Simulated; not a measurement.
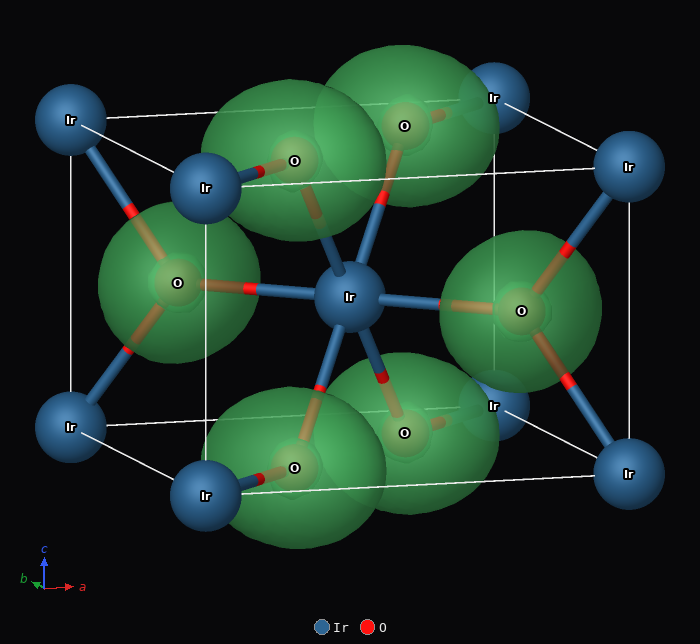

The picture shows: IrO₂. Isosurface of the electron localisation function at 0.6 (green), seen slightly off an axis. Only the valence region is drawn (cores and ρ < 0.01 e/Å³ removed). Sticks mark near contacts.

Space group P4₂/mnm; computed without spin polarisation.

The calculation used an electronic-structure code, DFT PBEsol, plane waves, PAW.

In a PAW calculation such maps are meaningful between the atoms, not at the nuclei.

```
Ir O
1.0
     4.50510    0.00000    0.00000
     0.00000    4.50510    0.00000
     0.00000    0.00000    3.15860
Ir O
2 4
Direct
  0.00000 0.00000 0.00000
  0.50000 0.50000 0.50000
  0.30770 0.30770 0.00000
  0.19230 0.80770 0.50000
  0.69230 0.69230 0.00000
  0.80770 0.19230 0.50000
```

Q: Where are the electrons localised?

A: The surface consists of four regions wrapped around O (the valence shell of each), counted in one cell of 6 atoms. Regions shared between cells count once. Along the contacts the grid gives the following. Ir–O (1.96 Å): the ELF peaks at about 0.85 in the valence shell of O, 0.6 Å from its nucleus, and is about 0.20 at the midpoint (no localised pair shows between them).

Run time: the run behind this (6 atoms in its input) took 8.4 s of wall time on one thread of Arm Neoverse V2. The host was shared with other jobs. The program was a development build.
